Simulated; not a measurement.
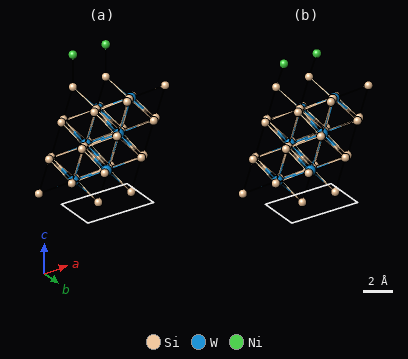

The structure of a slab of composition Si6NiW3 (cut from the I4/mmm phase) before (left) and after (right) a constrained relaxation, at one scale.

The picture is a ball-and-stick view of the 2 × 1 repeat of the cell, outlined in the plane, without the vacuum, seen from a free direction.

Case: Ni put at a top Si site. The slab is the (1 0 1) face of Si2W with Ni on it. 4 atoms are held fixed.

Level of theory: DFT PBEsol, scalar-relativistic, plane waves, PAW. (plane-wave cutoff 420 eV; k-point mesh 10 × 7 × 1; occupations gaussian; smearing width 0.1 eV; collinear spin; dipole correction; atoms relaxed in a fixed cell; force threshold 0.03 eV/Å; at most 70 steps)

Q: Summarise the run.

A: The run was cut off at its time limit before it had confirmed the relaxation, so the last structure need not be the relaxed one. After 6 geometry steps the energy has fallen by 0.636 eV per cell of the calculation. The largest force component goes from 1.6 to 0.79 eV/Å. The Ni atom moves most: 0.93 Å at 61° to the normal (−c side). By element the largest moves are Ni 0.93 Å, Si 0.08 Å, W 0.06 Å. The cell stays as it was. Some distances before and after: Ni–Si 2.360 → 2.126 Å, W–W 3.120 → 3.065 Å, Si–W 2.637 → 2.664 Å, Si–Si 2.624 → 2.649 Å. Among the angles between lasting bonds that change: W–Si–Ni 111.5° → 87.1°, W–Si–Ni 112.0° → 131.2°, Si–Si–Ni 136.5° → 120.2°. The program noted that the starting moments weren't kept. The run took 20 min on 2 threads of Intel(R) Xeon(R) Platinum 8259CL CPU @ 2.50GHz (Skylake/Cascade Lake) (shared host), peak memory 1.5 GiB.

Limits of the set-up: the periodic images lie only 3.2 Å apart, so the values are limited by the cell's size.
